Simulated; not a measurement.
YOF: geometry relaxation

System: YOF (P4/nmm, 6 atoms in the cell).
Method: DFT PBEsol, scalar-relativistic, plane waves, PAW, no spin polarisation.

The structure derives from a Materials Project entry. It belongs to a series of runs on one base structure; here: strain along c alone, the other axes held, atoms relaxed: -2.0 %. Figures and captions count atoms from 1; the log counts them from 0 in places.

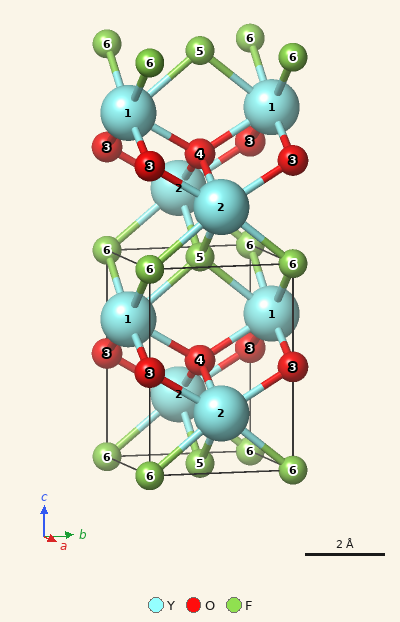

The structure as given in the input (ball-and-stick view of the cell of the calculation, repeated 1 × 1 × 2, seen slightly off an axis; atoms are numbered from 1 in the order of the input).

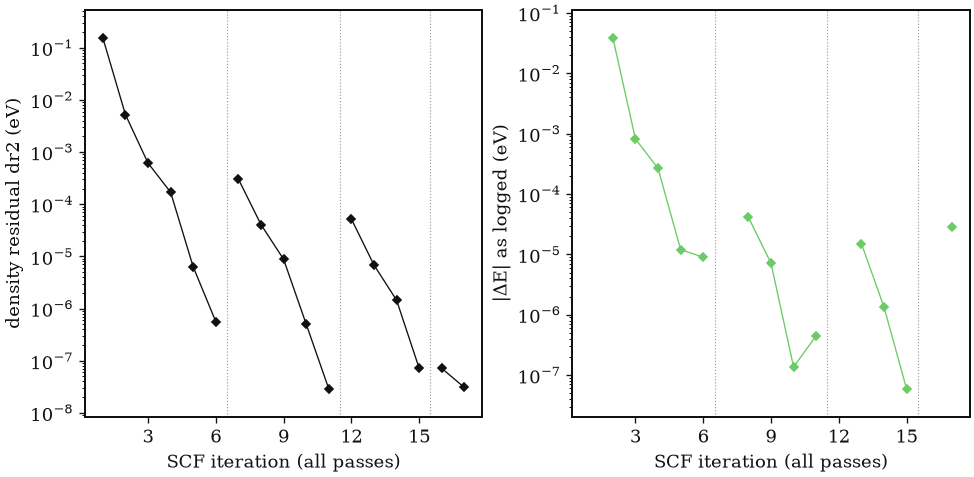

Convergence of the self-consistent field: density residual dr2 and size of the energy change against the SCF iteration. The dotted lines part the SCF passes of the relaxation: geometry steps, rejected trials and re-solves on a re-selected basis. The passes take 6, 5, 4 and 2 iterations.

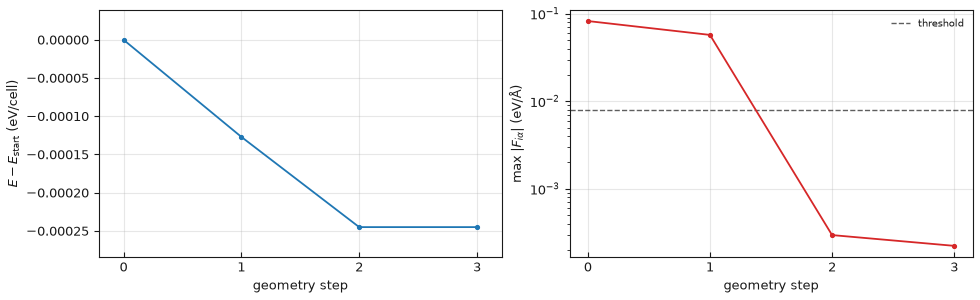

Progress of the relaxation, step by step (the first geometry is step 0 here and step 1 in the log). Over 3 geometry steps the energy falls by 0.2 meV per cell of the calculation. The largest force component goes from 0.083 to 0.00022 eV/Å. No atom moves by more than 0.005 Å. The lattice vectors keep their values. The space group stays P4/nmm (No. 129). (Atoms are counted from 1 in the order of the input.)

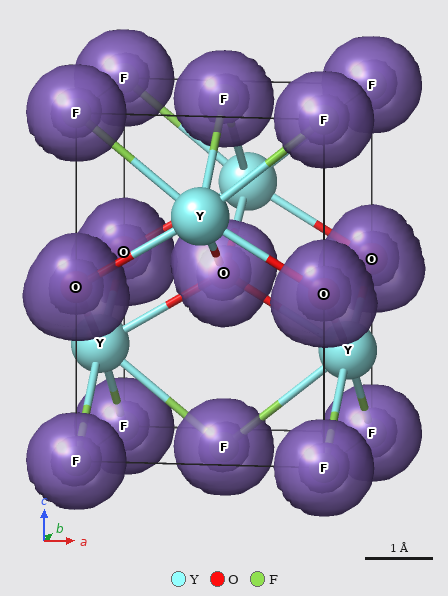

Isosurface of the electron localisation function at 0.75 (purple), seen slightly off an axis. Core shells and regions of very low density are left out. Sticks mark near contacts. The outline is the cell set on symmetry axes. Values along the shortest contacts: Y–O (2.21 Å): the ELF peaks at about 0.85 in the valence shell of O, 0.6 Å from its nucleus, and drops to about 0.15 between the two atoms. The fields are those of the smooth PAW valence density.

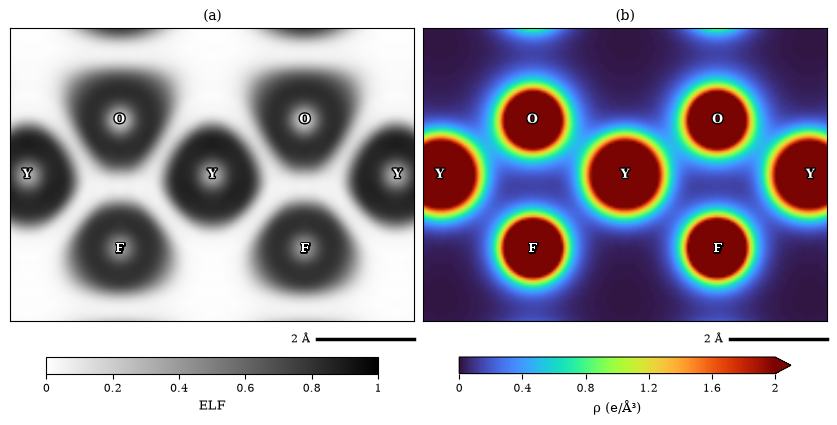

(a) ELF; (b) valence electron density on the (100) plane of the conventional cell. Y–O (2.21 Å): ρ is about 0.51 e/Å³ halfway; the ELF peaks at about 0.85 in the valence shell of O, 0.6 Å from its nucleus, and drops to about 0.15 between the two atoms. Y–F (2.44 Å): the density is about 0.26 e/Å³ at the midpoint; the ELF is about 0.10 at the midpoint (two separate closed shells). Away from the nuclei the density in this plane falls to 0.01 e/Å³ at its lowest. The strong features right at Y lie inside the PAW spheres (semicore, d or f shells) and say nothing about bonding.

The input that produced these results follows, with the program's output.

## Input file
```yaml
crystal:
  lattice:
    - [3.8108719367, 0.0, 0.0]
    - [0.0, 3.8108719367, 0.0]
    - [0.0, 0.0, 5.313012668]
  atoms:
    - { symbol: "Y", position: [0.5, 0.0, 0.711913141] }
    - { symbol: "Y", position: [0.0, 0.5, 0.288086859] }
    - { symbol: O, position: [0.0, 0.0, 0.5] }
    - { symbol: O, position: [0.5, 0.5, 0.5] }
    - { symbol: F, position: [0.5, 0.5, 0.0] }
    - { symbol: F, position: [0.0, 0.0, 0.0] }
basis:
  ecutwfc: 420
kpoints:
  mp_grid: { grid: [6, 6, 4] }
hamiltonian:
  xc: pbesol
scf:
  occupations: { method: gaussian, width: 0.02 }
output:
  forces: true
  stress: true
  eigenvalues: true
  write_density: true
  write_potential: true
  elf: true
  volumetric_format: npy
relax:
  adjacent_minimum: "off"
  f_tol: 0.008
  max_steps: 40
```

Launch command:
```bash
dft run input.yaml --threads 1 --pin off --max-ram 2560MiB --backend cpu --events-out ev --progress --plain --runs-dir out
```

## The program's output
```
Warning: output.stress: scf.convergence.dr2_threshold = 6.4e-8 eV (the default of a walk held to its f_tol) is looser than the 6e-10 eV advised for a printed stress (1e-10 eV for each atom of the cell: 6). What an SCF threshold leaves in a stress goes as its square root, and in the free energy as the threshold itself, and one threshold admits the most on a small cell: of the crystals measured, under no hybrid functional and no lock of the moments, on runs that ended without the residual-converged pass, on stresses that held no estimate of that error, the worst erred by over 100 MPa in a component at 1e-7 eV an atom and by under 5 at 1e-10. Every solve of this run answers to scf.convergence.dr2_threshold, and the tensor of one is reported: a single SCF on the reported geometry and on this run's grids (its basis.xc_grid and basis.ecutrho_ratio typed), with scf.convergence.dr2_threshold at 6e-10 eV or tighter, prints it and tightens no other solve. Else set scf.convergence.dr2_threshold to 6e-10 eV or tighter. The threshold is an SCF's pass mark: one that does not reach it within its budget of iterations ends unconverged, or closes short of it on a stop that the run arms, and scf.convergence.dr2_threshold's page says what that costs each kind of run
Engine: dft, x86_64-unknown-linux-gnu
Pseudopotentials: kind: paw
Pseudopotential: Y, paw, valence charge 11, recommended cutoff 420 eV (normal), Y.paw
Pseudopotential: O, paw, valence charge 6, recommended cutoff 420 eV (normal), O.paw
Pseudopotential: F, paw, valence charge 7, recommended cutoff 420 eV (normal), F.paw
Functional definition: PBEsol
  exchange = pbesol_x
  correlation = pbesol_c
Crystal: 6 atoms, lattice volume = 77.160 Å³
Basis set: ecut = 420 eV, 1497 PW (Γ), exchange–correlation on 54×54×72 points (8 copies of the dense FFT grid, shifted against one another)
Bands: 30, of which v1, the nominal top of the filled ones, is band 24 counted from 1 (23 counted from 0)
Symmetry: 16 space group operations
Space group: P4/nmm (ITA 129), of the structure as read, at distance tolerance 4.3e-5 Å
k-points: 30 of 144
Non-local potential: Y, projectors of the file, l = 0: 3, l = 1: 2, l = 2: 2, l = 3: 1
Non-local potential: O, projectors of the file, l = 0: 2, l = 1: 2, l = 2: 1
Non-local potential: F, projectors of the file, l = 0: 2, l = 1: 2, l = 2: 1
PAW form: soft (Blöchl's): semilocal exchange-correlation on the pseudo side does not see the compensation charge
PAW frozen core: Y, regenerated for the run's functional, and the local potential with it (the file was generated under x = pbe(κ = 0.804, μ = 0.2195149727645171), c = pbe(β = 0.06672455060314922))
PAW frozen core: O, regenerated for the run's functional, and the local potential with it (the file was generated under x = pbe(κ = 0.804, μ = 0.2195149727645171), c = pbe(β = 0.06672455060314922))
PAW frozen core: F, regenerated for the run's functional, and the local potential with it (the file was generated under x = pbe(κ = 0.804, μ = 0.2195149727645171), c = pbe(β = 0.06672455060314922))
PAW one-centre angular grid: Y, 590 points (default); XC on 64 Gauss nodes
PAW one-centre angular grid: O, 110 points (default); XC on 64 Gauss nodes
PAW one-centre angular grid: F, 110 points (default); XC on 64 Gauss nodes
Initial density: superposition of atomic densities (neutral atoms: chi_scale 0, normalization atom), corrected by the library's trained network
Initial wavefunctions: pseudopotential atomic-orbital guess
Functional: x = pbesol(κ = 0.804, μ = 0.12345679012345678), c = pbesol(β = 0.046)
SCF iter   1: F=—  HF=-10325.600283 eV  |F-HF|=—  |Δ(HF+E_count)|=         —  Δρ=1.63e-2  dr2=1.56e-1  ethr=1.77e-3  ⟨swp⟩=5.6  Hψ=3819  notcnv=0
preconditioner: auto → Resta (q_TF=auto, 2.521 Å⁻¹)  ε∞=3.7  [insulator: Δε(μ)=4.930 eV  Ē_g=16.934 eV  σ=0.020 eV  W_gap=1.00  n_scr=20 (ndim 8)  ℏωp=28.0 eV  f_vac=0.060  D(μ)=0.00/eV (n_scr^D=0)  ε∞_Penn≈3.7]
SCF iter   2: F=—  HF=-10325.561224 eV  |F-HF|=—  |Δ(HF+E_count)|=   3.91e-2  Δρ=3.77e-3  dr2=5.25e-3  ethr=3.25e-4  ⟨swp⟩=2.0  Hψ=1672  notcnv=0  defer=46
SCF iter   3: F=—  HF=-10325.560402 eV  |F-HF|=—  |Δ(HF+E_count)|=   8.22e-4  Δρ=1.26e-3  dr2=6.17e-4  ethr=1.09e-5  ⟨swp⟩=2.0  Hψ=1395  notcnv=0  defer=47
SCF iter   4: F=—  HF=-10325.560669 eV  |F-HF|=—  |Δ(HF+E_count)|=   2.66e-4  Δρ=5.76e-4  dr2=1.70e-4  ethr=1.28e-6  ⟨swp⟩=2.0  Hψ=1276  notcnv=0  defer=47
SCF iter   5: F=—  HF=-10325.560656 eV  |F-HF|=—  |Δ(HF+E_count)|=   1.20e-5  Δρ=9.48e-5  dr2=6.30e-6  ethr=3.55e-7  ⟨swp⟩=2.0  Hψ=1442  notcnv=0  defer=47
SCF iter   6: F=-10325.560666 eV  HF=-10325.560665 eV  |F-HF|=1.62e-7  |Δ(HF+E_count)|=   8.96e-6  Δρ=2.95e-5  dr2=5.63e-7  ethr=3.33e-9  ⟨swp⟩=13.2  Hψ=6879  notcnv=0
SCF 1 converged in 6 iterations: F = -10325.560666 eV  dr2 = 5.63e-7
  greatest PAW one-centre occupation: 0.993 electrons in one spin orbital (limit 2), on the Y atom at site 1 (counted from 0), in its partial waves of l = 0
relax step   1: F+E_penalty+E_count = -10325.56066562 eV  Δ(F+E_penalty+E_count) = +0.000e0 eV  max|allowed force component| = 8.256e-2 eV/Å  Δτ_max = 0.0000 Å  (6 SCF iters, dr2 threshold 1.60e-6 eV, accepted)
Initial density: handed on by an earlier stage of this run
Initial wavefunctions: those handed on with the density
iter 1 solved again at ethr=6.48e-7 eV; its pass at ethr=3.10e-3 eV (dr2=3.11e-4 eV) is discarded
SCF iter   1: F=—  HF=-10325.560841 eV  |F-HF|=—  |Δ(HF+E_count)|=         —  Δρ=7.00e-4  dr2=3.04e-4  ethr=6.48e-7  ⟨swp⟩=1.6  Hψ=2548  notcnv=0  defer=47
preconditioner: auto → Resta (q_TF=auto, 2.521 Å⁻¹)  ε∞=3.7  [insulator: Δε(μ)=5.075 eV  Ē_g=17.043 eV  σ=0.020 eV  W_gap=1.00  n_scr=20 (ndim 8)  ℏωp=28.0 eV  f_vac=0.059  D(μ)=0.00/eV (n_scr^D=0)  ε∞_Penn≈3.7]
SCF iter   2: F=—  HF=-10325.560800 eV  |F-HF|=—  |Δ(HF+E_count)|=   4.12e-5  Δρ=2.87e-4  dr2=4.08e-5  ethr=6.34e-7  ⟨swp⟩=2.0  Hψ=1290  notcnv=0  defer=47
SCF iter   3: F=—  HF=-10325.560793 eV  |F-HF|=—  |Δ(HF+E_count)|=   7.12e-6  Δρ=1.30e-4  dr2=8.81e-6  ethr=8.50e-8  ⟨swp⟩=2.0  Hψ=1430  notcnv=0  defer=47
SCF iter   4: F=—  HF=-10325.560793 eV  |F-HF|=—  |Δ(HF+E_count)|=   1.36e-7  Δρ=3.20e-5  dr2=5.05e-7  ethr=1.84e-8  ⟨swp⟩=2.0  Hψ=1355  notcnv=0  defer=47
SCF iter   5: F=-10325.560793 eV  HF=-10325.560793 eV  |F-HF|=1.48e-8  |Δ(HF+E_count)|=   4.47e-7  Δρ=6.73e-6  dr2=2.89e-8  ethr=8.88e-10  ⟨swp⟩=11.9  Hψ=6221  notcnv=0
SCF 2 converged in 5 iterations: F = -10325.560793 eV  dr2 = 2.89e-8
relax step   2: F+E_penalty+E_count = -10325.56079344 eV  Δ(F+E_penalty+E_count) = -1.278e-4 eV  max|allowed force component| = 5.733e-2 eV/Å  Δτ_max = 0.0050 Å  (5 SCF iters, dr2 threshold 4.26e-7 eV, accepted)
SCF iter   1: F=—  HF=-10325.560898 eV  |F-HF|=—  |Δ(HF+E_count)|=         —  Δρ=2.89e-4  dr2=5.22e-5  ethr=1.07e-6  ⟨swp⟩=2.0  Hψ=1888  notcnv=0  defer=43
preconditioner: auto → Resta (q_TF=auto, 2.521 Å⁻¹)  ε∞=3.7  [insulator: Δε(μ)=5.102 eV  Ē_g=17.046 eV  σ=0.020 eV  W_gap=1.00  n_scr=20 (ndim 8)  ℏωp=28.0 eV  f_vac=0.059  D(μ)=0.00/eV (n_scr^D=0)  ε∞_Penn≈3.7]
SCF iter   2: F=—  HF=-10325.560913 eV  |F-HF|=—  |Δ(HF+E_count)|=   1.51e-5  Δρ=1.18e-4  dr2=6.85e-6  ethr=1.09e-7  ⟨swp⟩=2.2  Hψ=1343  notcnv=0  defer=42
SCF iter   3: F=—  HF=-10325.560911 eV  |F-HF|=—  |Δ(HF+E_count)|=   1.34e-6  Δρ=5.37e-5  dr2=1.45e-6  ethr=1.43e-8  ⟨swp⟩=2.0  Hψ=1427  notcnv=0  defer=42
SCF iter   4: F=-10325.560911 eV  HF=-10325.560911 eV  |F-HF|=4.90e-8  |Δ(HF+E_count)|=   5.89e-8  Δρ=1.24e-5  dr2=7.19e-8  ethr=4.28e-10  ⟨swp⟩=9.0  Hψ=6286  notcnv=0
SCF 3 converged in 4 iterations: F = -10325.560911 eV  dr2 = 7.19e-8
relax step   3: F+E_penalty+E_count = -10325.56091139 eV  Δ(F+E_penalty+E_count) = -1.179e-4 eV  max|allowed force component| = 2.962e-4 eV/Å  Δτ_max = 0.0021 Å  (4 SCF iters, dr2 threshold 2.05e-7 eV, accepted)
iter 1 solved again at ethr=1.49e-10 eV; its pass at ethr=3.10e-3 eV (dr2=7.16e-8 eV) is discarded
SCF iter   1: F=—  HF=-10325.560883 eV  |F-HF|=—  |Δ(HF+E_count)|=         —  Δρ=1.27e-5  dr2=7.14e-8  ethr=1.49e-10  ⟨swp⟩=1.0  Hψ=2520  notcnv=0
preconditioner: auto → Resta (q_TF=auto, 2.521 Å⁻¹)  ε∞=3.7  [insulator: Δε(μ)=5.097 eV  Ē_g=17.045 eV  σ=0.020 eV  W_gap=1.00  n_scr=20 (ndim 8)  ℏωp=28.0 eV  f_vac=0.059  D(μ)=0.00/eV (n_scr^D=0)  ε∞_Penn≈3.7]
SCF iter   2: F=-10325.560911 eV  HF=-10325.560911 eV  |F-HF|=2.24e-8  |Δ(HF+E_count)|=   2.87e-5  Δρ=7.38e-6  dr2=3.07e-8  ethr=1.33e-10  ⟨swp⟩=5.8  Hψ=5429  notcnv=0
SCF 4 converged in 2 iterations: F = -10325.560911 eV  dr2 = 3.07e-8
relax step   4: F+E_penalty+E_count = -10325.56091139 eV  Δ(F+E_penalty+E_count) = -5.319e-9 eV  max|allowed force component| = 2.227e-4 eV/Å  Δτ_max = 0.0000 Å  (2 SCF iters, accepted)
SCF converged after 2 iterations
Free energy (F): -10325.560911 eV
Harris-Foulkes:  -10325.560911 eV  (|F-HF|=2.24e-8)
Internal energy: -10325.560911 eV  (E = F + TS)
E sigma→0 (E₀):  -10325.560911 eV
Fermi energy:    11.152594 eV
--- Per-component energies (eV) ---
  E_band       = -197.612581
  E_kinetic    = 1381.302014
  E_local      = -2722.882371  (includes V_loc(G=0)·N_el)
  E_nonlocal   = 346.652850
  E_hartree    = 952.160291
  E_xc         = -652.429438
  E_vxc        = -794.185361  (∫ρ·V_xc dr)
  E_paw        = -6239.373004  (= ΣΔE_a)
  E_vpaw       = -312.829044  (= ΣTr[D̂ρ^β])
  E_aug_tail   = 0.009066  (compensation charges beyond the density's cutoff)
  E_ewald      = -3391.453326
  E_core_change = 0.453007  (= ΣΔE_core)
  E_smearing   = -0.000000  (= −TS)
  E_closure    = -0.000000  (closes the sum)
  Σ components = -10325.560911   (vs F -10325.560911, Δ=0.00e0)
--- Forces (eV/Å), atoms counted from 1 ---
  atom   1  Y      0.00000000     0.00000000     0.00022274
  atom   2  Y     -0.00000000     0.00000000    -0.00022274
  atom   3  O      0.00000000     0.00000000    -0.00000000
  atom   4  O     -0.00000000     0.00000000     0.00000000
  atom   5  F      0.00000000     0.00000000     0.00000000
  atom   6  F     -0.00000000     0.00000000    -0.00000000
  max |Σ_I F_I| component: 6.94e-18 eV/Å
--- Stress (GPa, compression-positive) ---
        1.405738       0.000000       0.000000
        0.000000       1.405738       0.000000
        0.000000       0.000000       5.281494
  P = ⅓ Tr σ = 2.6977 GPa (26.977 kbar)
--- Band table (eV; the first three rows and the last of 30) ---
  k-point 0: bands = ["-30.9935", "-30.8888", "-14.3003", "-13.3136", "-11.4848", "-11.1559", "-11.1559", "-10.9155", "-10.8638", "-10.8638", "-6.7643", "-6.3201", "3.4362", "3.6808", "3.6808", "3.9471", "5.5663", "5.5663", "6.2136", "6.2136", "7.1814", "7.7382", "8.3604", "8.3604", "13.7013", "14.3337", "14.3449", "15.0520", "16.2689", "16.5044"]
  k-point 1: bands = ["-30.9857", "-30.8968", "-14.2818", "-13.3111", "-11.7241", "-11.1351", "-11.1351", "-10.8858", "-10.8858", "-10.6468", "-6.7837", "-6.3952", "3.7224", "3.7224", "3.7932", "4.2673", "5.3743", "5.3743", "6.3324", "6.3324", "6.6193", "7.2293", "8.4307", "8.4307", "14.1378", "14.4237", "14.4651", "15.3992", "16.0323", "17.0230"]
  k-point 2: bands = ["-30.9761", "-30.9065", "-14.2625", "-13.3085", "-11.8828", "-11.1097", "-11.1097", "-10.9123", "-10.9123", "-10.4571", "-6.8029", "-6.4722", "3.7699", "3.7699", "4.3418", "4.7233", "5.2118", "5.2118", "5.8849", "6.4181", "6.4181", "6.6030", "8.4985", "8.4985", "14.4440", "14.6425", "14.9781", "15.7554", "15.8740", "16.6272"]
  k-point 29: bands = ["-30.9030", "-30.9030", "-13.9585", "-13.9585", "-12.0976", "-12.0976", "-11.1616", "-11.1616", "-10.5769", "-10.5769", "-5.7375", "-5.7375", "3.5086", "3.5086", "4.7070", "4.7070", "5.6720", "5.6720", "5.7360", "5.7360", "7.8817", "7.8817", "8.2190", "8.2190", "14.3002", "14.3002", "15.5727", "15.5727", "15.7056", "15.7056"]
--- Relaxed structure (4 steps of the walk, 4 accepted, 0 SCFs on fresh bases) ---
  F+E_penalty+E_count = -10325.56091139 eV   max|allowed force component| = 2.227e-4 eV/Å
  atoms:
    - { symbol: Y, position: [0.49999999999999994, -2.697980259104589e-36, 0.7124720987208752] }
    - { symbol: Y, position: [-3.785397912316866e-35, 0.49999999999999994, 0.28752790127912475] }
    - { symbol: O, position: [-3.213393195188411e-34, -4.652370837041328e-35, 0.5] }
    - { symbol: O, position: [0.49999999999999994, 0.49999999999999994, 0.5] }
    - { symbol: F, position: [0.49999999999999994, 0.49999999999999994, 2.720872294083035e-20] }
    - { symbol: F, position: [3.5114871116211863e-34, 5.494667113054468e-35, 2.720872294083037e-20] }
```

## Trajectory as extended XYZ (Å, eV, eV/Å), 4 frames, from step=1 to step=4
```
6
Lattice="3.8109 0.0000 0.0000 0.0000 3.8109 0.0000 0.0000 0.0000 5.3130" Properties=species:S:1:pos:R:3:forces:R:3 step=1 energy=-10325.56067
Y     1.9054    0.0000    3.7824    0.0000   0.0000   0.0826
Y     0.0000    1.9054    1.5306    0.0000   0.0000  -0.0826
O     0.0000    0.0000    2.6565    0.0000   0.0000   0.0000
O     1.9054    1.9054    2.6565    0.0000   0.0000   0.0000
F     1.9054    1.9054    0.0000    0.0000   0.0000   0.0000
F     0.0000    0.0000    0.0000    0.0000   0.0000   0.0000
6
Lattice="3.8109 0.0000 0.0000 0.0000 3.8109 0.0000 0.0000 0.0000 5.3130" Properties=species:S:1:pos:R:3:forces:R:3 step=2 energy=-10325.56079
Y     1.9054    0.0000    3.7874    0.0000   0.0000  -0.0573
Y     0.0000    1.9054    1.5256    0.0000   0.0000   0.0573
O     0.0000    0.0000    2.6565    0.0000   0.0000   0.0000
O     1.9054    1.9054    2.6565    0.0000   0.0000   0.0000
F     1.9054    1.9054    0.0000    0.0000   0.0000   0.0000
F     0.0000    0.0000    0.0000    0.0000   0.0000   0.0000
6
Lattice="3.8109 0.0000 0.0000 0.0000 3.8109 0.0000 0.0000 0.0000 5.3130" Properties=species:S:1:pos:R:3:forces:R:3 step=3 energy=-10325.56091
Y     1.9054    0.0000    3.7854    0.0000   0.0000   0.0003
Y     0.0000    1.9054    1.5276    0.0000   0.0000  -0.0003
O     0.0000    0.0000    2.6565    0.0000   0.0000   0.0000
O     1.9054    1.9054    2.6565    0.0000   0.0000   0.0000
F     1.9054    1.9054    0.0000    0.0000   0.0000   0.0000
F     0.0000    0.0000    0.0000    0.0000   0.0000   0.0000
6
Lattice="3.8109 0.0000 0.0000 0.0000 3.8109 0.0000 0.0000 0.0000 5.3130" Properties=species:S:1:pos:R:3:forces:R:3 step=4 energy=-10325.56091
Y     1.9054    0.0000    3.7854    0.0000   0.0000   0.0002
Y     0.0000    1.9054    1.5276    0.0000   0.0000  -0.0002
O     0.0000    0.0000    2.6565    0.0000   0.0000   0.0000
O     1.9054    1.9054    2.6565    0.0000   0.0000   0.0000
F     1.9054    1.9054    0.0000    0.0000   0.0000   0.0000
F     0.0000    0.0000    0.0000    0.0000   0.0000   0.0000
```

## Results in brief

| quantity | value |
| --- | --- |
| outcome | converged |
| space group (tolerance 0.01 Å) | P4/nmm (129) |
| electrons treated | 48 |
| free energy | −10325.5609 eV |
| Fermi energy | 11.153 eV |
| gap on the k-point mesh | 5.10 eV |
| pressure | 2.70 GPa |
| final volume | 77.16 Å³ |
| largest force (length of the vector) at the end | under 0.001 eV/Å |
| final cell | a = 3.811 Å, b = 3.811 Å, c = 5.313 Å, α = 90.00°, β = 90.00°, γ = 90.00° |
| hardware | 1 thread of Intel Xeon @ 2.70GHz, 189 GiB of memory available, shared host |
| wall time | 14 s |
| peak memory | 0.4 GiB |

## Remarks

The program warns: the SCF threshold is looser than advised for the printed stress.
